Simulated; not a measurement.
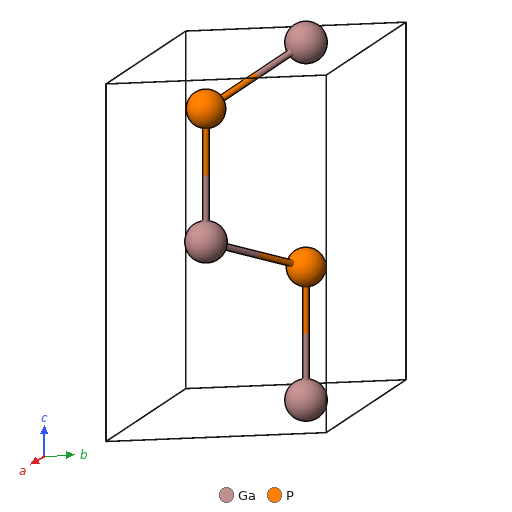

System: GaP, space group P6_3mc (No. 186). The picture shows the conventional cell.

Input of the run:
```
crystal:
  lattice:
    - [3.6123226909, 0.0, 0.0]
    - [-1.8061613454, 3.128363217, 0.0]
    - [0.0, 0.0, 5.9891524792]
  atoms:
    - { symbol: Ga, position: [0.6666666667, 0.3333333333, 0.5010085829] }
    - { symbol: Ga, position: [0.3333333333, 0.6666666667, 0.0010085829] }
    - { symbol: P, position: [0.6666666667, 0.3333333333, 0.8729914171] }
    - { symbol: P, position: [0.3333333333, 0.6666666667, 0.3729914171] }
basis:
  ecutwfc: 420
kpoints:
  mp_grid: { grid: [12, 12, 6] }
hamiltonian:
  xc: lda
scf:
  occupations: { method: fixed }
output:
  eigenvalues: true
phonons:
  method: dfpt
  dielectric: true
  rigid_motions: translations
  eigenvectors: true
```

Launched with:
```bash
dft run input.yaml --threads 1 --pin off --max-ram 3072MiB --backend cpu --events-out ev --progress --plain --runs-dir out
```

Calculation: infrared-active and silent optical phonons at the zone centre of an insulator with atoms at rest in the given cell, intensity summed over the level, zero macroscopic field, imaginary frequencies are negative; PAW. Level: LDA, no spin polarisation.

- wave cutoff: 420 eV
- k mesh: 12×12×6
- occupations: fixed
- pressure: 18 GPa

What does the calculation give for the infrared spectrum of the zone-centre phonons?

The strongest infrared line is at 433.6 cm⁻¹, followed by 436.2 (60 % of it).

| frequency (cm⁻¹) | degeneracy | infrared ((D/Å)²/amu) |
| --- | --- | --- |
| 46.4 | 2 | 0 |
| 261.2 | 1 | 0 |
| 433.0 | 2 | 0 |
| 433.6 | 2 | 12.2 |
| 436.2 | 1 | 7.3 |
| 452.7 | 1 | 0 |

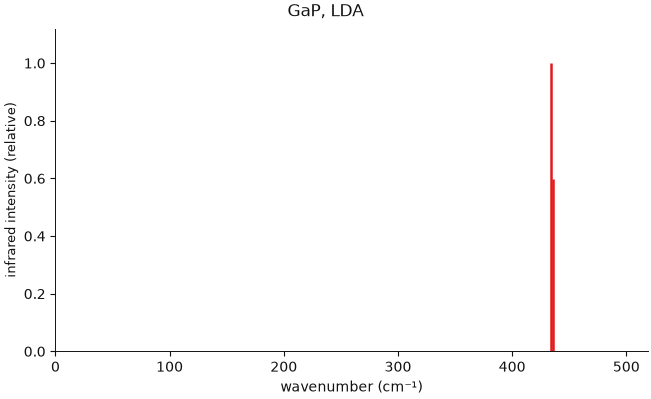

The spectrum is scaled to its strongest line. These are zero-field (TO) frequencies; inactive modes don't show.

Keep in mind: response not fully shown to be converged on the k mesh.

The LDA phonon run behind this took 5.9 min of wall time on one thread of Intel Xeon Platinum 8488C (Sapphire Rapids), with a peak memory of 1.7 GiB. The host was shared, and the program was a development build.
